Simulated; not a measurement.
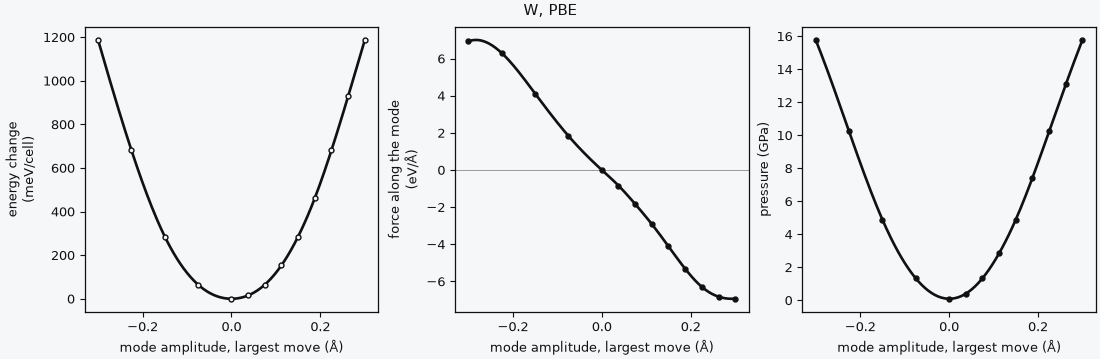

The picture above shows the energy change, force along the mode and pressure against mode amplitude for W, space group Im-3m (No. 229).

Cell as given: a = 2.757 Å, b = 2.757 Å, c = 4.502 Å, α = 90.00°, β = 90.00°, γ = 109.47°; 2 atoms.

Computed with an electronic-structure code: a normal mode of the cell frozen into a crystal at growing amplitude, by plane-wave density functional theory with PAW datasets, free energies less that of the undisturbed cell, pressure positive in compression; scalar-relativistic. Level: PBE, no spin polarisation.

- wave cutoff: 420 eV
- k mesh: 22×22×14
- occupations: Gaussian
- smearing width: 0.15 eV
- k shift: (0, 0, 0) (mesh steps)
- start: relaxed

The points at mode amplitude −0.225, −0.075, 0.15 and 0.3 follow from computed ones by symmetry.

Tabulate the plotted points.

| mode amplitude, largest move (Å) | energy change (meV/cell) | force along the mode (eV/Å) | pressure (GPa) |
| --- | --- | --- | --- |
| −0.3000 | 1187.1 | 6.9 | 15.8 |
| −0.2250 | 681.5 | 6.3 | 10.2 |
| −0.1500 | 285.5 | 4.1 | 4.9 |
| −0.0750 | 64.7 | 1.8 | 1.3 |
| 0.0000 | 0.0 | 0.0 | 0.1 |
| 0.0375 | 15.3 | −0.8 | 0.4 |
| 0.0750 | 64.7 | −1.8 | 1.3 |
| 0.1125 | 153.5 | −2.9 | 2.8 |
| 0.1500 | 285.5 | −4.1 | 4.9 |
| 0.1875 | 461.7 | −5.3 | 7.4 |
| 0.2250 | 681.5 | −6.3 | 10.2 |
| 0.2625 | 928.9 | −6.8 | 13.1 |
| 0.3000 | 1187.1 | −6.9 | 15.8 |

Time and hardware: 9 of the runs behind this (PBE single point; inputs of 2 atoms) took 9.5 to 13 s of wall time each (median 9.9 s), on 2 threads of AMD EPYC 7R43 (Zen 3). Launch command: `dft run input.yaml --threads 2 --pin off --max-ram 5120MiB --backend cpu --events-out ev --progress --plain --runs-dir out`. The hosts were shared, and the program was a development build.
